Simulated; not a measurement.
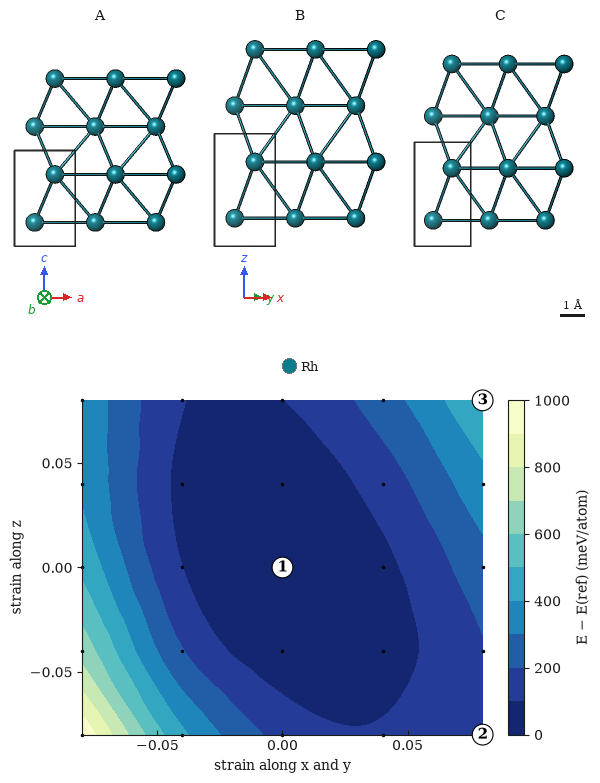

Crystalline Rh (P6_3/mmc): the cell is strained equally along x and y and separately along z, with the atoms kept at their fractional coordinates. x, y and z are the Cartesian axes of the input. The map is interpolated between the computed points (dots). The frames are shuffled; each belongs to one numbered point. The picture is a ball-and-stick view of the cell of the calculation, repeated 3 × 2 × 2 with one cell outlined, seen along the b axis.

All numbers below come from an electronic-structure code, DFT r2SCAN, scalar-relativistic, plane waves, PAW. Settings: plane-wave cutoff 500 eV; k-point mesh 24 × 24 × 14; occupations gaussian; smearing width 0.15 eV; no spin polarisation. Energies (free energies at the smearing named) are counted from the relaxed crystal.

Question: Which frame belongs to which numbered point?

Answer: Point 1 is frame C, at (0.000, 0.000) and 0 meV/atom; 2 is frame A, at (0.080, −0.080) and 191 meV/atom; 3 is frame B, at (0.080, 0.080) and 498 meV/atom. In pairs of (strain along x and y; strain along z): the lowest computed point lies at (0.000, 0.000) (0 meV/atom), the highest at (−0.080, −0.080) (977 meV/atom). The valley is tilted: raising the in-plane strain is made harder by raising the strain along z. Over the ranges scanned the energy rises more along the first axis, the in-plane strain. The pressure runs from −35.0 GPa at (0.080, 0.080) to 131.6 GPa at (−0.080, −0.080).

Time and hardware: 25 of the runs behind this (r2SCAN single point; inputs of 2 atoms) took 5.9 to 30 s of wall time each (median 7.3 s), on 1 to 2 threads of Intel Xeon 6975P-C (Granite Rapids) or Intel Xeon Platinum 8259CL (Skylake/Cascade Lake). Launch command of the longest: `dft run input.yaml --threads 1 --pin off --max-ram 2560MiB --backend cpu --events-out ev --progress --plain --runs-dir out`. The hosts were shared, and the program was a development build.
